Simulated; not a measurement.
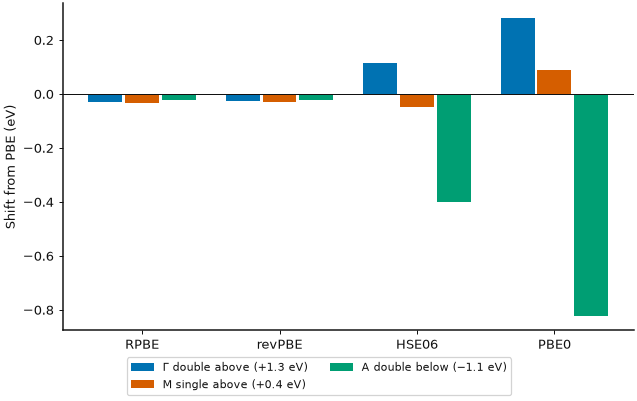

Levels near the Fermi level of AlB2-type NbB₂, space group P6/mmm (No. 191), 3 atoms in the cell (a = 3.086 Å, c = 3.306 Å (hexagonal axes)), a metal, by five methods on one cell, as shifts from PBE. Each level is counted from the Fermi level of its run and named by k point, degeneracy (spin aside) and side; the legend gives its PBE energy. The cell is at 6 GPa in PBE.

### Which method departs most from PBE, and how?

PBE0: it moves Γ double above by +0.28 eV, M single above by +0.09 eV and A double below by −0.82 eV. Exact exchange pushes filled levels down from the Fermi level and so widens the occupied bands. At these levels the other methods stay within 0.40 eV of PBE.

| method | Γ double above (eV) | M single above (eV) | A double below (eV) |
| --- | --- | --- | --- |
| PBE | 1.33 | 0.39 | −1.13 |
| RPBE | 1.30 | 0.35 | −1.15 |
| revPBE | 1.30 | 0.36 | −1.15 |
| HSE06 | 1.45 | 0.34 | −1.53 |
| PBE0 | 1.61 | 0.48 | −1.95 |

Settings. PBE: built-in PAW, 10×10×8 k mesh, 420 eV cutoff, Gaussian smearing of 0.011 eV. RPBE: built-in PAW, 10×10×8 k mesh, 420 eV cutoff, Fermi-Dirac smearing of 0.05 eV. revPBE: built-in PAW, 10×10×8 k mesh, 420 eV cutoff, Fermi-Dirac smearing of 0.05 eV. HSE06: built-in PAW, 8×8×6 k mesh, 420 eV cutoff, Fermi-Dirac smearing of 0.05 eV. PBE0: built-in PAW, 8×8×6 k mesh, 420 eV cutoff, Fermi-Dirac smearing of 0.05 eV. No run carries moments or holds spin-orbit coupling.

RPBE, revPBE, HSE06 and PBE0: the PAW data sets were made with another functional. HSE06 and PBE0: the k mesh is thin for exact exchange. PBE0: unscreened exact exchange wrongly thins out the states at the Fermi level of a metal. The meshes or smearings differ, which moves the Fermi levels.

Wall-clock times with 3 atoms in the input: PBE single point, 0.83 s on 2 threads; revPBE single point, 1.5 s on 2 threads; RPBE single point, 1.5 s on 2 threads; PBE0 single point, 26 s on one NVIDIA H100 GPU, with 2 threads; HSE06 band structure, 88 s on one NVIDIA H100 GPU, with 2 threads. They ran on 2 threads of various AMD EPYC, Arm Neoverse and Intel Xeon processors, plus one NVIDIA H100 GPU for 2 of the runs. Each time covers all that its run computed. The hosts were shared with other jobs. The program was a development build.
